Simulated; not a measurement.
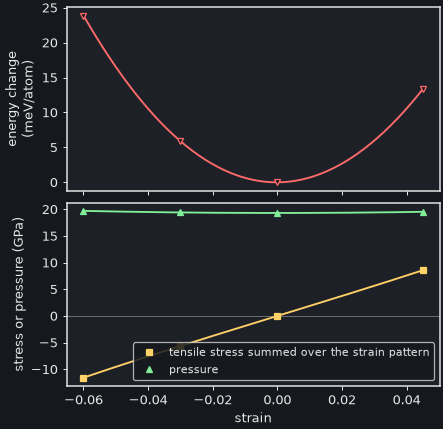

Method: homogeneous strain of a crystal along one Voigt pattern with engineering shear, fractional coordinates fixed, by plane-wave density functional theory with PAW datasets, free energies less that of the undisturbed cell, pressure positive in compression; scalar-relativistic. Level: r2SCAN, no spin polarisation.

wave cutoff 500 eV; k mesh 18×18×18; occupations Gaussian; smearing width 0.15 eV; k shift (0, 0, 0) (mesh steps); start as given; strain pattern (0, 0, 0, 0, 1, 0) (xx yy zz yz xz xy with engineering shear).

Starting cell:
```
CELL_PARAMETERS angstrom
0.00000 2.20000 2.20000
2.20000 0.00000 2.20000
2.20000 2.20000 0.00000
ATOMIC_POSITIONS crystal
Nb 0.00000 0.00000 0.00000
C 0.50000 0.50000 0.50000
```

Caption: Energy change, tensile stress summed over the strain pattern and pressure against strain for NbC, space group Fm-3m (No. 225).

The energy rises on both sides of the starting structure, which is therefore the lowest of these points. The energy change is 23.88 meV/atom at strain −0.060 and 13.33 meV/atom at 0.045; the lowest computed point is at strain 0.000 (0.00 meV/atom). The tensile stress summed over the strain pattern rises from −11.6 GPa at strain −0.060 to 8.6 GPa at 0.045, and changes sign near 0.000. The pressure goes from 19.703 GPa at strain −0.060 to 19.526 GPa at 0.045, not monotonically, with a low of 19.305 GPa at 0.000.

Note: reference crystal is not relaxed.

Cost: 4 of the runs behind this (r2SCAN single point; inputs of 2 atoms) took 3.5 to 14 s of wall time each, on one thread (processor not recorded). Launch command: `dft run input.yaml --threads 1 --pin off --max-ram 1228MiB --backend cpu --events-out ev --progress --plain --runs-dir out`. The program was a development build.
